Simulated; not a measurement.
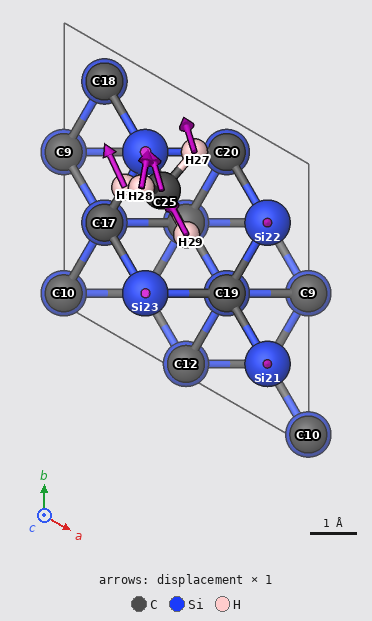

This is a constrained relaxation of a slab of composition Si₁₂H₄C₁₃ (cut from the F-43m phase). The starting structure is drawn; purple arrows show the displacements, at their true length.

A ball-and-stick model of the cell of the calculation, outlined in the plane, without the vacuum (origin shifted), seen along the c axis.

Case: 1 CH4 a cell, inverted, over a bridge C-Si site. The slab is the (1 1 1) face of SiC with CH4 on it. 12 atoms are held fixed.

Method: DFT PBE+D3(BJ), scalar-relativistic, plane waves, PAW.

The input:
```yaml
crystal:
  lattice:
    - [6.1499993378, 0.0, 0.0]
    - [-3.0749996689, 5.3260556598, 0.0]
    - [0.0, 0.0, 25.424235111]
  atoms:
    - { symbol: C, position: [0.5, 0.0, 0.3146604004] }
    - { symbol: C, position: [0.5, 0.5, 0.3146604004] }
    - { symbol: C, position: [0.0, 0.0, 0.3146604004] }
    - { symbol: C, position: [0.0, 0.5, 0.3146604004] }
    - { symbol: Si, position: [0.1666666667, 0.8333333333, 0.3393487215] }
    - { symbol: Si, position: [0.1666666667, 0.3333333333, 0.3393487215] }
    - { symbol: Si, position: [0.6666666667, 0.8333333333, 0.3393487215] }
    - { symbol: Si, position: [0.6666666667, 0.3333333333, 0.3393487215] }
    - { symbol: C, position: [0.6666666667, 0.8333333333, 0.4134136846] }
    - { symbol: C, position: [0.6666666667, 0.3333333333, 0.4134136846] }
    - { symbol: C, position: [0.1666666667, 0.8333333333, 0.4134136846] }
    - { symbol: C, position: [0.1666666667, 0.3333333333, 0.4134136846] }
    - { symbol: Si, position: [0.3333333333, 0.6666666667, 0.4363089778] }
    - { symbol: Si, position: [0.3333333333, 0.1666666667, 0.4363089778] }
    - { symbol: Si, position: [0.8333333333, 0.6666666667, 0.4363089778] }
    - { symbol: Si, position: [0.8333333333, 0.1666666667, 0.4363089778] }
    - { symbol: C, position: [0.8333333333, 0.6666666667, 0.5136910548] }
    - { symbol: C, position: [0.8333333333, 0.1666666667, 0.5136910548] }
    - { symbol: C, position: [0.3333333333, 0.6666666667, 0.5136910548] }
    - { symbol: C, position: [0.3333333333, 0.1666666667, 0.5136910548] }
    - { symbol: Si, position: [0.5, 0.5, 0.5340602852] }
    - { symbol: Si, position: [0.5, 0.0, 0.5340602852] }
    - { symbol: Si, position: [0.0, 0.5, 0.5340602852] }
    - { symbol: Si, position: [0.0, 0.0, 0.5340602852] }
    - { symbol: C, position: [1.0679089807, 0.8979725916, 0.6595271866] }
    - { symbol: H, position: [0.9166666667, 0.8333333333, 0.6296383818] }
    - { symbol: H, position: [1.2013348288, 1.1013552796, 0.6540678287] }
    - { symbol: H, position: [0.9845598015, 0.8652086038, 0.6994575914] }
    - { symbol: H, position: [1.169032752, 0.7919695872, 0.654937078] }
basis:
  ecutwfc: 420
kpoints:
  mp_grid: { grid: [3, 3, 1] }
hamiltonian:
  xc: pbe
  dispersion: d3bj
scf:
  occupations: { method: gaussian, width: 0.05 }
output:
  forces: true
  eigenvalues: true
  write_density: true
  write_potential: true
  elf: true
  volumetric_format: npy
relax:
  adjacent_minimum: "off"
  f_tol: 0.04
  max_steps: 100
  constraints: [{ sites: [0, 1, 2, 3, 4, 5, 6, 7, 8, 9, 10, 11] }]
efield:
  axis: 3
  dipole_correction: true
  ramp_width: 0.04
```

Command:
```bash
dft run input.yaml --threads 2 --pin off --max-ram 5120MiB --backend cpu --events-out ev --progress --plain --runs-dir out
```

### What happened in the run?

The atom that moves furthest is H29 (1.11 Å at 56° to the normal (−c side)). By element the largest moves are H 1.11 Å, C 0.99 Å, Si 0.28 Å. The lattice vectors keep their values. Near-neighbour distances that change, for instance: C20–Si24 1.849 → 1.798 Å, C18–Si22 1.849 → 1.896 Å, C17–Si21 1.849 → 1.893 Å, C17–Si24 1.849 → 1.808 Å. Among the angles between lasting bonds that change: Si15–C17–Si24 106.3° → 96.9°, Si15–C17–Si23 106.3° → 98.8°, C17–Si24–C20 112.5° → 119.5°. The energy falls by 0.215 eV per cell of the calculation in 15 geometry steps. The largest force component left free by the constraints goes from 0.52 to 0.039 eV/Å. The forces were under the threshold at step 6 (counted from 0), but the run went on from there. Cost: 8.6 min on 2 threads of Arm Neoverse V1, on a shared host, peak memory 1.2 GiB.

Limits of the set-up: the periodic images lie only 6.1 Å apart, so the values are limited by the cell's size.
